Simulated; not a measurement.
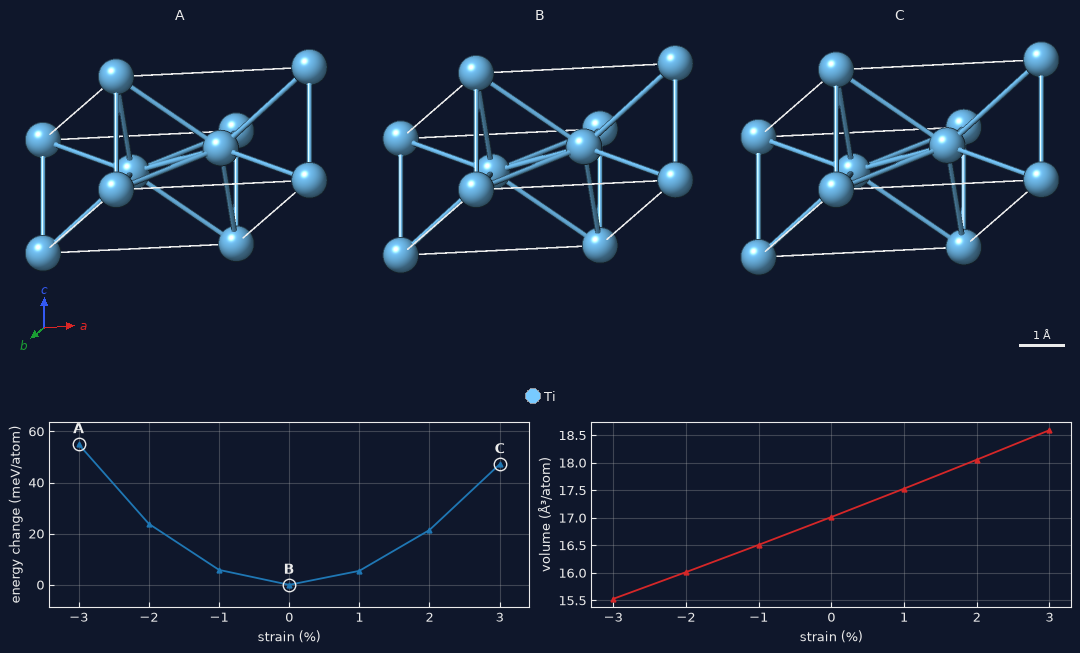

Members of a series of calculations on a crystal of Ti (set up in P6/mmm), marked on the first curve. A ball-and-stick model of the cell of the calculation, seen from a free direction.

Theory: DFT r2SCAN, scalar-relativistic, plane waves, PAW. Settings: plane-wave cutoff 500 eV; k-point mesh 12 × 12 × 18; occupations gaussian; smearing width 0.1 eV; no spin polarisation.

**Which kind of strain is it, and how does the structure respond?**

Equal strain along all axes, cell held, atoms relaxed. A (strain −3.0 %): energy change 55.0 meV/atom, volume 15.53 Å³ per atom. B (strain 0.0 %): energy change 0.0 meV/atom, volume 17.01 Å³ per atom. C (strain 3.0 %): energy change 47.1 meV/atom, volume 18.59 Å³ per atom. The rest compares A with C. The drawn cell changes as follows: a = b 4.431 → 4.705 Å (+6.2 %), c 2.740 → 2.909 Å (+6.2 %); the volume changes by +19.7 %. Some distances before and after: Ti–Ti 2.902 → 3.081 Å, Ti–Ti 2.740 → 2.909 Å, Ti–Ti 2.558 → 2.716 Å.

Timing: 7 of the runs behind this (r2SCAN single point; inputs of 3 atoms) took 32 to 67 s of wall time each (median 50 s), on one thread of Arm Neoverse V1 or Intel Xeon at 2.5 GHz (Skylake/Cascade Lake). The hosts were shared, so the times are rough. The program was a development build.
